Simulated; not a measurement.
# Geometry relaxation of ZrN

ZrN (2 atoms in the cell), computed with DFT PBE, scalar-relativistic, plane waves, PAW, no spin polarisation.

The structure comes from a database or a generator, so it may or may not be a known phase.

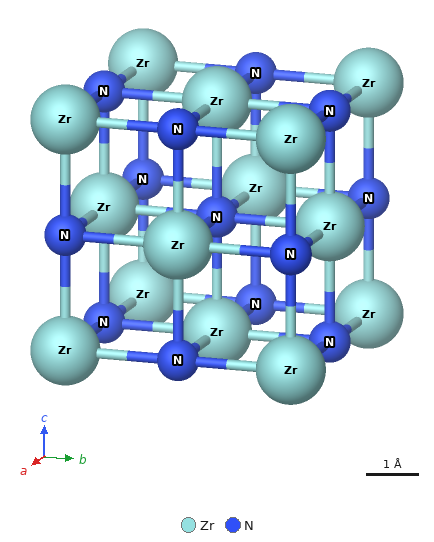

The input geometry (ball-and-stick view of the cell 4 times as large as that of the calculation, set on its symmetry axes, seen slightly off an axis). Near neighbours in the crystal (not all of them lie inside the picture): Zr has 6 N at 2.30 Å; N has 6 Zr at 2.30 Å.

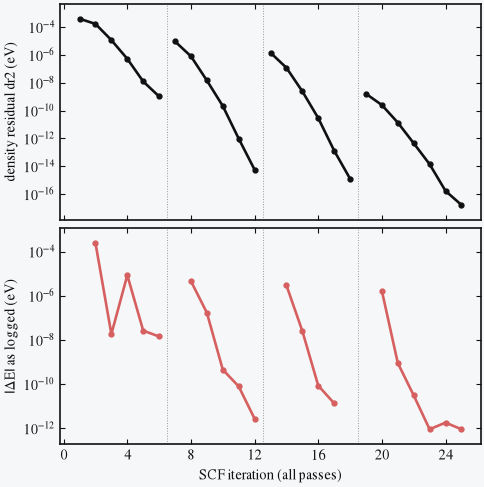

Convergence of the self-consistent field: density residual dr2 and size of the energy change against the SCF iteration. The dotted lines part the SCF passes of the relaxation: geometry steps, rejected trials and re-solves on a re-selected basis. The passes take 6, 6, 6 and 7 iterations.

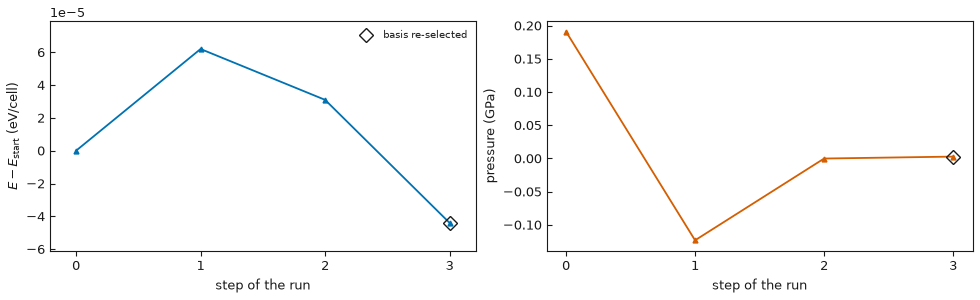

Progress of the relaxation, step by step (the first geometry is step 0 here and step 1 in the log). No atom moves by more than 0.005 Å relative to the cell. The volume changes by +0.1 %, with a = b = c 4.593 → 4.595 Å (0.0 %). The space group stays Fm-3m (No. 225). Over 2 geometry steps the energy rises by next to nothing (0.0 meV per cell of the calculation). All forces vanish by symmetry, so only the cell relaxes. Pressure: 0.19 GPa at the start and 0.00 GPa at the end. A last SCF at the same geometry on a re-selected plane-wave basis shifts the energy by −0.1 meV per cell of the calculation.

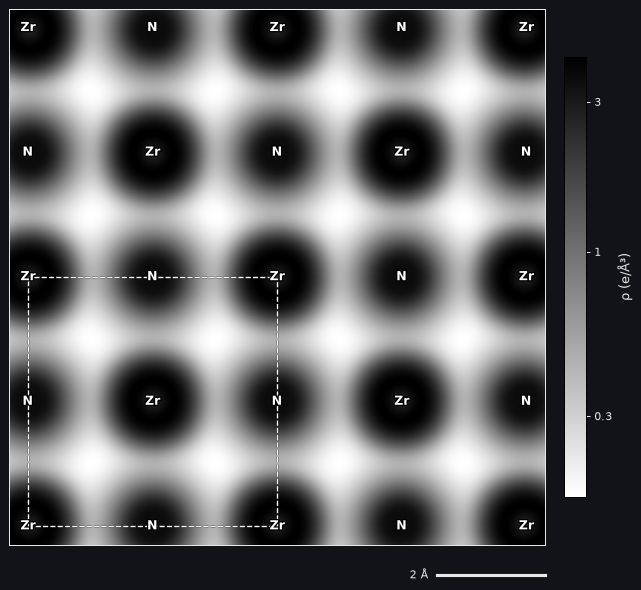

Valence charge density (pseudo) on the (100) plane of the conventional cell. The section cuts through Zr and N sites. Zr–N (2.30 Å): ρ at the midpoint is about 0.45 e/Å³. Away from the nuclei the density in this plane falls to 0.17 e/Å³ at its lowest. In a PAW calculation such maps are meaningful between the atoms, not at the nuclei.

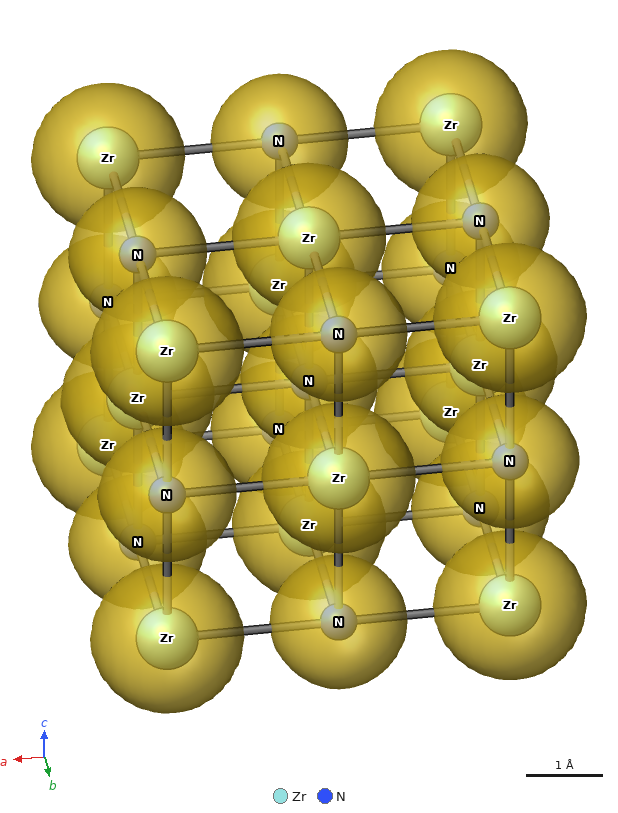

Isosurface of the valence charge density (pseudo) at 0.6 e/Å³ (yellow), seen at an oblique angle. Sticks mark near contacts. The outline is the cell set on symmetry axes. At this value the density breaks into separate islands; it holds about 70 % of the electrons treated as valence (semicore included). It is pinched off along the Zr–N (2.30 Å) contacts. On the grid the lowest density along these lines, outside the cores, is 0.44 e/Å³ (Zr–N, 2.30 Å).

These pictures come from the run below.

Input file:
```yaml
crystal:
  lattice:
    - [0.0, 2.2967498141, 2.2967498141]
    - [2.2967498141, 0.0, 2.2967498141]
    - [2.2967498141, 2.2967498141, 0.0]
  atoms:
    - { symbol: Zr, position: [0.0, 0.0, 0.0] }
    - { symbol: "N", position: [0.5, 0.5, 0.5] }
basis:
  ecutwfc: 420
kpoints:
  mp_grid: { grid: [20, 20, 20] }
hamiltonian:
  xc: pbe
scf:
  occupations: { method: gaussian, width: 0.1 }
output:
  forces: true
  stress: true
  eigenvalues: true
  write_density: true
  write_potential: true
  elf: true
  volumetric_format: npy
relax:
  adjacent_minimum: "off"
  f_tol: 0.01
  max_steps: 80
  cell: { stress_tol: 0.05 }
```

Launch command:
```bash
dft run input.yaml --threads 1 --pin off --max-ram 2560MiB --backend cpu --events-out ev --progress --plain --runs-dir out
```

Output:
```
Engine: dft, x86_64-unknown-linux-gnu
Pseudopotentials: kind: paw
Pseudopotential: Zr, paw, valence charge 12, recommended cutoff 420 eV (normal), Zr.paw
Pseudopotential: N, paw, valence charge 5, recommended cutoff 420 eV (normal), N.paw
Functional definition: PBE
  parameter kappa = 0.804
  parameter beta = 0.06672455060314922
  exchange = pbe_x(kappa = kappa, mu = beta*pi^2/3)
  correlation = pbe_c(beta = beta)
Crystal: 2 atoms, lattice volume = 24.231 Å³
Basis set: ecut = 420 eV, 459 PW (Γ), exchange–correlation on 48×48×48 points (8 copies of the dense FFT grid, shifted against one another)
Bands: 13, of which v1, the nominal top of the filled ones, is band 9 counted from 1 (8 counted from 0)
Symmetry: 48 space group operations
Space group: Fm-3m (ITA 225), of the structure as read, at distance tolerance 2.9e-5 Å
k-points: 256 of 8000
Non-local potential: Zr, projectors of the file, l = 0: 3, l = 1: 2, l = 2: 2, l = 3: 2
Non-local potential: N, projectors of the file, l = 0: 2, l = 1: 2, l = 2: 1
PAW form: soft (Blöchl's): semilocal exchange-correlation on the pseudo side does not see the compensation charge
PAW one-centre angular grid: Zr, 590 points (default); XC on 64 Gauss nodes
PAW one-centre angular grid: N, 110 points (default); XC on 64 Gauss nodes
Initial density: superposition of atomic densities (neutral atoms: chi_scale 0, normalization atom), corrected by the library's trained network
Initial wavefunctions: pseudopotential atomic-orbital guess
Functional: x = pbe(κ = 0.804, μ = 0.2195149727645171), c = pbe(β = 0.06672455060314922)
SCF iter   1: F=—  HF=-4571.312029 eV  |F-HF|=—  |Δ(HF+E_count)|=         —  Δρ=1.22e-3  dr2=3.98e-4  ethr=1.77e-3  ⟨swp⟩=5.0  Hψ=16109  notcnv=0
preconditioner: auto → none  [metal: Δε(μ)=0.015 eV  Ē_g=18.834 eV  σ=0.100 eV  W_gap=0.08  n_scr=8 (ndim 8)  ℏωp=29.2 eV  f_vac=0.000  D(μ)=0.76/eV (n_scr^D=8)  sad-step TF]
SCF iter   2: F=—  HF=-4571.311787 eV  |F-HF|=—  |Δ(HF+E_count)|=   2.41e-4  Δρ=7.53e-4  dr2=1.69e-4  ethr=2.34e-6  ⟨swp⟩=2.3  Hψ=7175  notcnv=0
SCF iter   3: F=—  HF=-4571.311787 eV  |F-HF|=—  |Δ(HF+E_count)|=   1.84e-8  Δρ=2.34e-4  dr2=1.16e-5  ethr=9.94e-7  ⟨swp⟩=2.1  Hψ=4090  notcnv=0
SCF iter   4: F=—  HF=-4571.311779 eV  |F-HF|=—  |Δ(HF+E_count)|=   8.51e-6  Δρ=5.43e-5  dr2=5.25e-7  ethr=6.83e-8  ⟨swp⟩=2.0  Hψ=5348  notcnv=0
iter 5 did not close the SCF: its close was put off for the readings that it lacked (scf_convergence_deferred on its scf_iter line)
SCF iter   5: F=-4571.311779 eV  HF=-4571.311779 eV  |F-HF|=7.22e-9  |Δ(HF+E_count)|=   2.63e-8  Δρ=9.31e-6  dr2=1.24e-8  ethr=3.09e-9  ⟨swp⟩=2.0  Hψ=5430  notcnv=0
SCF iter   6: F=-4571.311779 eV  HF=-4571.311779 eV  |F-HF|=6.74e-10  |Δ(HF+E_count)|=   1.43e-8  Δρ=2.63e-6  dr2=1.04e-9  ethr=7.30e-11  ⟨swp⟩=6.0  Hψ=17146  notcnv=0
SCF 1 converged in 6 iterations: F = -4571.311779 eV  dr2 = 1.04e-9
  greatest PAW one-centre occupation: 0.995 electrons in one spin orbital (limit 2), on the Zr atom at site 0 (counted from 0), in its partial waves of l = 0
relax step   1: F+E_penalty+E_count = -4571.31177870 eV  Δ(F+E_penalty+E_count) = +0.000e0 eV  max|allowed force component| = 9.532e-30 eV/Å  Δτ_max = 0.0000 Å  P = +0.191 GPa  Ω = 24.231 Å³  (6 SCF iters, dr2 threshold 1.00e-7 eV, accepted)
Crystal: 2 atoms, lattice volume = 24.261 Å³
Initial density: handed on by an earlier stage of this run
Initial wavefunctions: those handed on with the density
iter 1 solved again at ethr=5.94e-8 eV; its pass at ethr=3.10e-3 eV (dr2=1.01e-5 eV) is discarded
SCF iter   1: F=—  HF=-4571.311721 eV  |F-HF|=—  |Δ(HF+E_count)|=         —  Δρ=1.86e-4  dr2=9.29e-6  ethr=5.94e-8  ⟨swp⟩=1.2  Hψ=18026  notcnv=0
preconditioner: auto → none  [metal: Δε(μ)=0.014 eV  Ē_g=18.823 eV  σ=0.100 eV  W_gap=0.08  n_scr=8 (ndim 8)  ℏωp=29.2 eV  f_vac=0.000  D(μ)=0.76/eV (n_scr^D=8)]
SCF iter   2: F=—  HF=-4571.311717 eV  |F-HF|=—  |Δ(HF+E_count)|=   4.57e-6  Δρ=4.91e-5  dr2=8.02e-7  ethr=5.47e-8  ⟨swp⟩=2.1  Hψ=3871  notcnv=0
iter 3 did not close the SCF: its close was put off for the readings that it lacked (scf_convergence_deferred on its scf_iter line)
SCF iter   3: F=-4571.311717 eV  HF=-4571.311717 eV  |F-HF|=5.64e-9  |Δ(HF+E_count)|=   1.70e-7  Δρ=8.34e-6  dr2=1.47e-8  ethr=4.71e-9  ⟨swp⟩=2.0  Hψ=3891  notcnv=0
iter 4 did not close the SCF: its close was put off for the readings that it lacked (scf_convergence_deferred on its scf_iter line)
SCF iter   4: F=-4571.311717 eV  HF=-4571.311717 eV  |F-HF|=4.55e-11  |Δ(HF+E_count)|=  4.54e-10  Δρ=1.28e-6  dr2=2.16e-10  ethr=8.63e-11  ⟨swp⟩=2.2  Hψ=4760  notcnv=0
iter 5 did not close the SCF: its close was put off for the readings that it lacked (scf_convergence_deferred on its scf_iter line)
SCF iter   5: F=-4571.311717 eV  HF=-4571.311717 eV  |F-HF|=2.73e-12  |Δ(HF+E_count)|=  7.91e-11  Δρ=1.05e-7  dr2=9.76e-13  ethr=1.27e-12  ⟨swp⟩=2.3  Hψ=5378  notcnv=0
SCF iter   6: F=-4571.311717 eV  HF=-4571.311717 eV  |F-HF|=9.09e-13  |Δ(HF+E_count)|=  2.73e-12  Δρ=7.91e-9  dr2=5.72e-15  ethr=1.00e-12  ⟨swp⟩=3.2  Hψ=12129  notcnv=0
SCF 2 converged in 6 iterations: F = -4571.311717 eV  dr2 = 5.72e-15
relax step   2: F+E_penalty+E_count = -4571.31171659 eV  Δ(F+E_penalty+E_count) = +6.212e-5 eV  max|allowed force component| = 3.944e-30 eV/Å  Δτ_max = 0.0000 Å  P = -0.123 GPa  Ω = 24.261 Å³  energy of the carried Pulay correction = -6.846e-5 eV  (6 SCF iters, accepted)
Crystal: 2 atoms, lattice volume = 24.249 Å³
iter 1 solved again at ethr=9.22e-9 eV; its pass at ethr=3.10e-3 eV (dr2=1.57e-6 eV) is discarded
SCF iter   1: F=—  HF=-4571.311751 eV  |F-HF|=—  |Δ(HF+E_count)|=         —  Δρ=7.32e-5  dr2=1.44e-6  ethr=9.22e-9  ⟨swp⟩=1.2  Hψ=17982  notcnv=0
preconditioner: auto → none  [metal: Δε(μ)=0.014 eV  Ē_g=18.827 eV  σ=0.100 eV  W_gap=0.08  n_scr=8 (ndim 8)  ℏωp=29.2 eV  f_vac=0.000  D(μ)=0.76/eV (n_scr^D=8)]
SCF iter   2: F=—  HF=-4571.311748 eV  |F-HF|=—  |Δ(HF+E_count)|=   2.96e-6  Δρ=1.90e-5  dr2=1.20e-7  ethr=8.49e-9  ⟨swp⟩=2.1  Hψ=3839  notcnv=0
iter 3 did not close the SCF: its close was put off for the readings that it lacked (scf_convergence_deferred on its scf_iter line)
SCF iter   3: F=-4571.311748 eV  HF=-4571.311748 eV  |F-HF|=1.00e-9  |Δ(HF+E_count)|=   2.54e-8  Δρ=3.34e-6  dr2=2.43e-9  ethr=7.08e-10  ⟨swp⟩=2.0  Hψ=3879  notcnv=0
iter 4 did not close the SCF: its close was put off for the readings that it lacked (scf_convergence_deferred on its scf_iter line)
SCF iter   4: F=-4571.311748 eV  HF=-4571.311748 eV  |F-HF|=1.00e-11  |Δ(HF+E_count)|=  8.55e-11  Δρ=4.94e-7  dr2=2.90e-11  ethr=1.43e-11  ⟨swp⟩=2.2  Hψ=4770  notcnv=0
iter 5 did not close the SCF: its close was put off for the readings that it lacked (scf_convergence_deferred on its scf_iter line)
SCF iter   5: F=-4571.311748 eV  HF=-4571.311748 eV  |F-HF|=9.09e-13  |Δ(HF+E_count)|=  1.36e-11  Δρ=3.89e-8  dr2=1.34e-13  ethr=1.00e-12  ⟨swp⟩=1.0  Hψ=3335  notcnv=0
SCF iter   6: F=-4571.311748 eV  HF=-4571.311748 eV  |F-HF|=9.09e-13  |Δ(HF+E_count)|=    0.00e0  Δρ=5.88e-9  dr2=1.28e-15  ethr=1.00e-12  ⟨swp⟩=3.1  Hψ=11810  notcnv=0
SCF 3 converged in 6 iterations: F = -4571.311748 eV  dr2 = 1.28e-15
relax step   3: F+E_penalty+E_count = -4571.31174799 eV  Δ(F+E_penalty+E_count) = -3.141e-5 eV  max|allowed force component| = 4.898e-30 eV/Å  Δτ_max = 0.0000 Å  P = -0.000 GPa  Ω = 24.249 Å³  energy of the carried Pulay correction = -4.160e-5 eV  (6 SCF iters, accepted)
Initial wavefunctions: pseudopotential atomic-orbital guess (no wavefunctions were taken with the density)
iter 1 solved again at ethr=3.06e-8 eV; its pass at ethr=3.10e-3 eV (dr2=5.21e-6 eV) is discarded
SCF iter   1: F=—  HF=-4571.311825 eV  |F-HF|=—  |Δ(HF+E_count)|=         —  Δρ=6.44e-6  dr2=1.62e-9  ethr=3.06e-8  ⟨swp⟩=3.2  Hψ=26349  notcnv=0
SCF iter   2: F=—  HF=-4571.311823 eV  |F-HF|=—  |Δ(HF+E_count)|=   1.64e-6  Δρ=2.96e-6  dr2=2.52e-10  ethr=9.53e-12  ⟨swp⟩=2.2  Hψ=5725  notcnv=0
iter 3 did not close the SCF: its close was put off for the readings that it lacked (scf_convergence_deferred on its scf_iter line)
SCF iter   3: F=-4571.311823 eV  HF=-4571.311823 eV  |F-HF|=2.91e-11  |Δ(HF+E_count)|=  9.04e-10  Δρ=5.60e-7  dr2=1.38e-11  ethr=1.48e-12  ⟨swp⟩=2.9  Hψ=5492  notcnv=0
iter 4 did not close the SCF: its close was put off for the readings that it lacked (scf_convergence_deferred on its scf_iter line)
SCF iter   4: F=-4571.311823 eV  HF=-4571.311823 eV  |F-HF|=1.82e-12  |Δ(HF+E_count)|=  3.09e-11  Δρ=1.02e-7  dr2=4.54e-13  ethr=1.00e-12  ⟨swp⟩=1.0  Hψ=3328  notcnv=0
iter 5 did not close the SCF: its close was put off for the readings that it lacked (scf_convergence_deferred on its scf_iter line)
SCF iter   5: F=-4571.311823 eV  HF=-4571.311823 eV  |F-HF|=9.09e-13  |Δ(HF+E_count)|=  9.09e-13  Δρ=1.16e-8  dr2=1.41e-14  ethr=1.00e-12  ⟨swp⟩=1.0  Hψ=3328  notcnv=0
iter 6 did not close the SCF: its close was put off for the readings that it lacked (scf_convergence_deferred on its scf_iter line)
SCF iter   6: F=-4571.311823 eV  HF=-4571.311823 eV  |F-HF|=9.09e-13  |Δ(HF+E_count)|=  1.82e-12  Δρ=1.45e-9  dr2=1.70e-16  ethr=1.00e-12  ⟨swp⟩=1.0  Hψ=3328  notcnv=0
SCF iter   7: F=-4571.311823 eV  HF=-4571.311823 eV  |F-HF|=0.00e0  |Δ(HF+E_count)|=  9.09e-13  Δρ=4.46e-10  dr2=1.68e-17  ethr=1.00e-12  ⟨swp⟩=2.0  Hψ=8638  notcnv=0
SCF 4 converged in 7 iterations: F = -4571.311823 eV  dr2 = 1.68e-17
relax step   4: F+E_penalty+E_count = -4571.31182347 eV  Δ(F+E_penalty+E_count) = -7.548e-5 eV  max|allowed force component| = 6.607e-30 eV/Å  Δτ_max = 0.0000 Å  P = +0.003 GPa  Ω = 24.249 Å³  stress off target by 2.78e-3 GPa  SCF on the basis re-selected at this cell (its energy is not comparable with the rows above)  (7 SCF iters)
basis re-selected at this cell: Δ(F+E_penalty+E_count) = -7.548e-5 eV, ΔP = +0.003 GPa vs the last step (what re-selecting the basis moved, of the pressure what is left beyond the Pulay correction that the steps carried, after the strain that the cell walked since its last selection, with what the two solves' SCF thresholds leave and, on support functions, any second-order correction that the steps lacked; it is no measure of the basis error at this ecutwfc). This SCF's stress stands 2.78e-3 GPa from its target on what of the cell is left free (relax.cell.stress_tol is 5.00e-2 GPa) and its largest allowed force component is 6.61e-30 eV/Å (relax.f_tol is 1.00e-2 eV/Å): within both
SCF converged after 7 iterations
Free energy (F): -4571.311823 eV
Harris-Foulkes:  -4571.311823 eV  (|F-HF|=0.00e0)
Internal energy: -4571.308036 eV  (E = F + TS)
E sigma→0 (E₀):  -4571.309930 eV
Entropy (-TS):   -0.003787 eV (-1.894 meV/atom)
Fermi energy:    17.600193 eV
--- Per-component energies (eV) ---
  E_band       = -27.952645
  E_kinetic    = 467.153796
  E_local      = -626.519881  (includes V_loc(G=0)·N_el)
  E_nonlocal   = 123.146833
  E_hartree    = 188.572318
  E_xc         = -224.167956
  E_vxc        = -270.612469  (∫ρ·V_xc dr)
  E_paw        = -3080.403394  (= ΣΔE_a)
  E_vpaw       = -98.265679  (= ΣTr[D̂ρ^β])
  E_aug_tail   = 0.000118  (compensation charges beyond the density's cutoff)
  E_ewald      = -1419.089871
  E_smearing   = -0.003787  (= −TS)
  E_closure    = 0.000000  (closes the sum)
  Σ components = -4571.311823   (vs F -4571.311823, Δ=0.00e0)
--- Forces (eV/Å), atoms counted from 1 ---
  atom   1  Zr    -0.00000000     0.00000000    -0.00000000
  atom   2  N      0.00000000    -0.00000000    -0.00000000
  max |Σ_I F_I| component: 1.10e-29 eV/Å
--- Stress (GPa, compression-positive) ---
        0.002779       0.000000      -0.000000
        0.000000       0.002779       0.000000
       -0.000000       0.000000       0.002779
  P = ⅓ Tr σ = 0.0028 GPa (0.028 kbar)
--- Band table (eV; the first three rows and the last of 256) ---
  k-point 0: bands = ["-32.0397", "-9.6685", "-9.6685", "-9.6685", "1.3078", "14.9140", "14.9140", "14.9140", "17.1666", "17.1666", "17.1666", "19.1326", "19.1326"]
  k-point 1: bands = ["-32.0364", "-9.6996", "-9.6708", "-9.6708", "1.3585", "14.6842", "14.7586", "14.7586", "17.2455", "17.2455", "17.2496", "19.3227", "19.3227"]
  k-point 2: bands = ["-32.0268", "-9.7888", "-9.6774", "-9.6774", "1.5056", "14.1253", "14.3794", "14.3794", "17.4242", "17.4551", "17.4551", "19.8331", "19.8331"]
  k-point 255: bands = ["-31.8574", "-10.3007", "-10.3007", "-10.0786", "2.4326", "12.1536", "12.8255", "12.8255", "18.5754", "18.5754", "22.0585", "22.1228", "23.4275"]
--- Relaxed structure (3 steps of the walk, 3 accepted, 1 SCFs on fresh bases) ---
  F+E_penalty+E_count = -4571.31182347 eV   max|allowed force component| = 6.607e-30 eV/Å   (the final SCF, on the basis selected at the relaxed cell)
  cell:  # Å, volume = 24.2493 Å³
    - [6.369215041119486e-34, 2.297327670711656, 2.297327670711656]
    - [2.297327670711656, 5.095372032895584e-35, 2.297327670711656]
    - [2.297327670711656, 2.297327670711656, -7.388289447698604e-34]
  atoms:
    - { symbol: Zr, position: [-3.821497854125104e-37, 3.139087523026232e-37, 5.0498364500996454e-37] }
    - { symbol: N, position: [0.5, 0.5, 0.5] }
```

Trajectory as extended XYZ (Å, eV, eV/Å), 4 frames, from step=1 to step=4:
```
2
Lattice="0.0000 2.2967 2.2967 2.2967 0.0000 2.2967 2.2967 2.2967 0.0000" Properties=species:S:1:pos:R:3:forces:R:3 step=1 energy=-4571.31178 pressure_GPa=0.19
Zr    0.0000    0.0000    0.0000    0.0000   0.0000   0.0000
N     2.2967    2.2967    2.2967    0.0000   0.0000   0.0000
2
Lattice="0.0000 2.2977 2.2977 2.2977 0.0000 2.2977 2.2977 2.2977 0.0000" Properties=species:S:1:pos:R:3:forces:R:3 step=2 energy=-4571.31172 pressure_GPa=-0.12
Zr    0.0000    0.0000    0.0000    0.0000   0.0000   0.0000
N     2.2977    2.2977    2.2977    0.0000   0.0000   0.0000
2
Lattice="0.0000 2.2973 2.2973 2.2973 0.0000 2.2973 2.2973 2.2973 0.0000" Properties=species:S:1:pos:R:3:forces:R:3 step=3 energy=-4571.31175 pressure_GPa=-0.00
Zr    0.0000    0.0000    0.0000    0.0000   0.0000   0.0000
N     2.2973    2.2973    2.2973    0.0000   0.0000   0.0000
2
Lattice="0.0000 2.2973 2.2973 2.2973 0.0000 2.2973 2.2973 2.2973 0.0000" Properties=species:S:1:pos:R:3:forces:R:3 step=4 energy=-4571.31182 pressure_GPa=0.00
Zr    0.0000    0.0000    0.0000    0.0000   0.0000   0.0000
N     2.2973    2.2973    2.2973    0.0000   0.0000   0.0000
```

Results in brief:

| quantity | value |
| --- | --- |
| outcome | converged |
| space group (tolerance 0.01 Å) | Fm-3m (225) |
| electrons treated | 17 |
| free energy | −4571.3118 eV |
| Fermi energy | 17.600 eV |
| gap on the k-point mesh | none (metallic) |
| pressure | 0.00 GPa |
| final volume | 24.25 Å³ |
| largest force (length of the vector) at the end | under 0.001 eV/Å |
| final cell | a = 3.249 Å, b = 3.249 Å, c = 3.249 Å, α = 60.00°, β = 60.00°, γ = 60.00° |
| hardware | 1 thread of AMD EPYC (Zen 3), 32 GiB of memory available, shared host |
| wall time | 28 s |
| peak memory | 0.43 GiB |

Notes:

The cell holds an odd number of electrons but the run has no spin polarisation.
